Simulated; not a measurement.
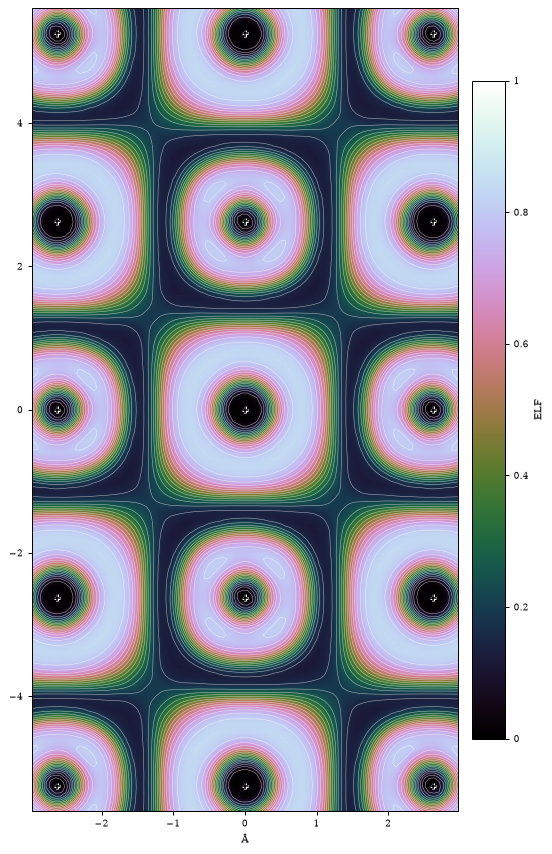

The electron localisation function on a plane through atoms (crosses mark nuclei in the plane).

The calculation used Kohn-Sham DFT of a periodic cell, PBEsol, built-in PAW.

Candidates:
A. NaCoO2, a = 2.88 Å, b = 2.88 Å, c = 15.44 Å, α = 90.00°, β = 90.00°, γ = 120.00°. Space group R-3m; a cell that goes back to a database of computed crystals (as listed there, or changed since), not necessarily the ambient phase; not relaxed (largest force 0.4 eV/Å); the program warned that a starting moment wasn't kept; spin-polarised, but the moments vanished.
B. ZrS, a = 5.25 Å, b = 5.25 Å, c = 5.25 Å, α = 90.00°, β = 90.00°, γ = 90.00°. Space group Fm-3m; computed pressure about −6 GPa in this cell.

**Which candidate gave the map?**

Candidate B: ZrS on the (010) plane of the conventional cell, which holds Zr and S. Zr–S (2.62 Å): the ELF peaks at about 0.85 in the valence shell of S, 0.8 Å from its nucleus, and is about 0.25 at the midpoint (no localised pair shows between them).

Wall times: PBEsol band structure (2 atoms), 1.6 s; PBEsol single point (4 atoms), 15 s. They ran on 2 threads of Arm Neoverse V1. This isn't a like-for-like benchmark. The hosts were shared with other jobs. The program was a development build.
